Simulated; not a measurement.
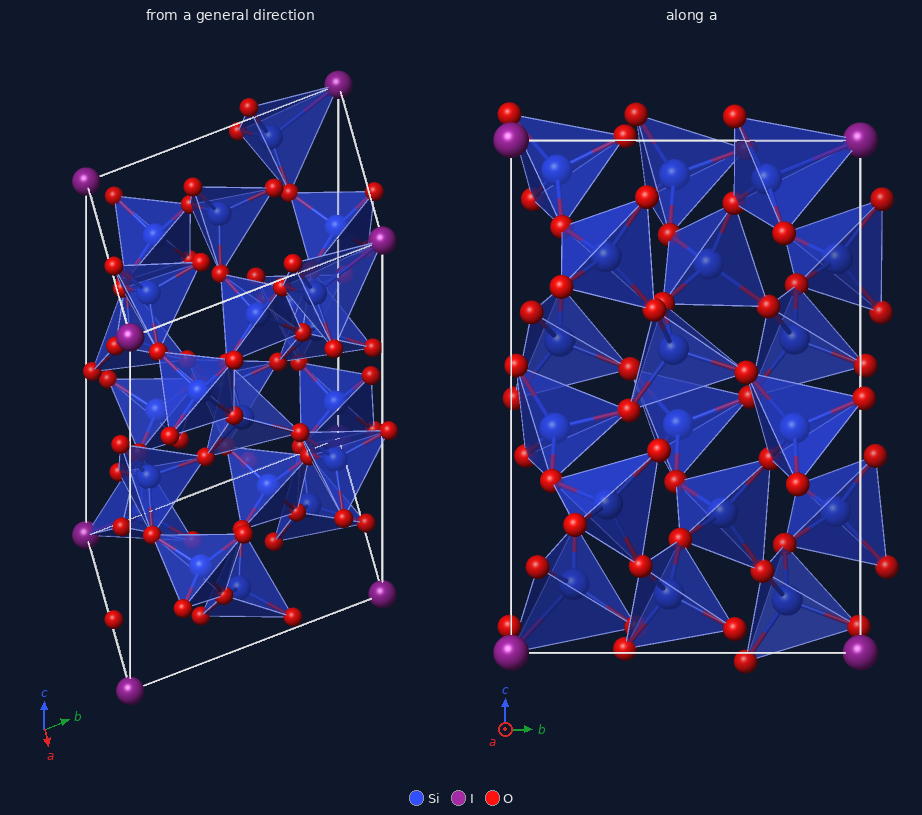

Polyhedral model, viewed from a general direction and along the a axis. Lines trace the edges of the simulation cell. Some neighbours outside the box are added.

The composition is Si₁₈IO₃₅.

To which atoms is each O bonded?

Each O has two Si in a bent arrangement.

What extended units do the bonds make?

The bonds build a three-dimensional framework.

The structure comes from a measured structure from the Crystallography Open Database, repeated into a supercell with a point defect put in. The atoms were relaxed in a fixed cell with DFT, PBE, plane-wave PAW, scalar-relativistic.

At this level of theory the cell isn't at rest (compressed, at 5 GPa), so its distances can differ from those at equilibrium, the more so the softer the solid.

The run behind this (54 atoms in its input) took 7.2 min (wall time) on 4 threads of Arm Neoverse V2. The host was shared, and the program was a development build.
